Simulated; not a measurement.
NaBiF6, space group R-3:H (No. 148), a = 5.468 Å, b = 5.468 Å, c = 15.160 Å, α = 90.00°, β = 90.00°, γ = 120.00°

```tsv
site	Wyckoff	x	y	z
Na	3b	0.3333	0.6667	0.1667
Bi	3a	0.0000	0.0000	0.0000
F	18f	0.9317	0.2793	0.2533
```

Source: a calculation's input that goes back to an entry of the Crystallography Open Database (an earlier step may have relaxed or displaced it).

**Describe the coordination of Bi.**

BiF6: an essentially ideal octahedron (coordination number 6, S = 0.08; next best trigonal prism, S = 16.0). Bonds: 6 × Bi–F 2.02 Å. The next neighbour, not counted, lies at 4.04 Å.

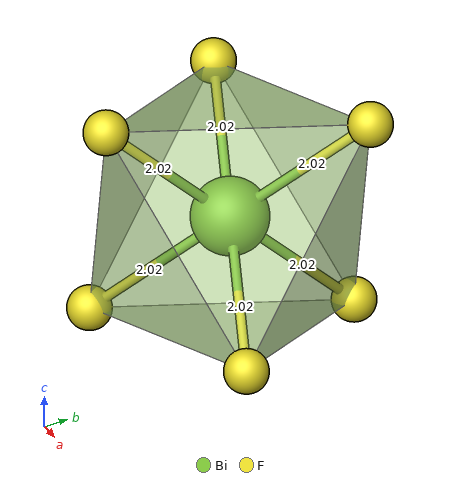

The polyhedron about Bi. Shape measures S are computed against regular polyhedra or, for capped shapes, the nearer of the equal-edge and equal-bond forms.

The PBE single point behind this (16 atoms in its input) took 2.7 s on 4 threads (processor not recorded). The program was a development build.
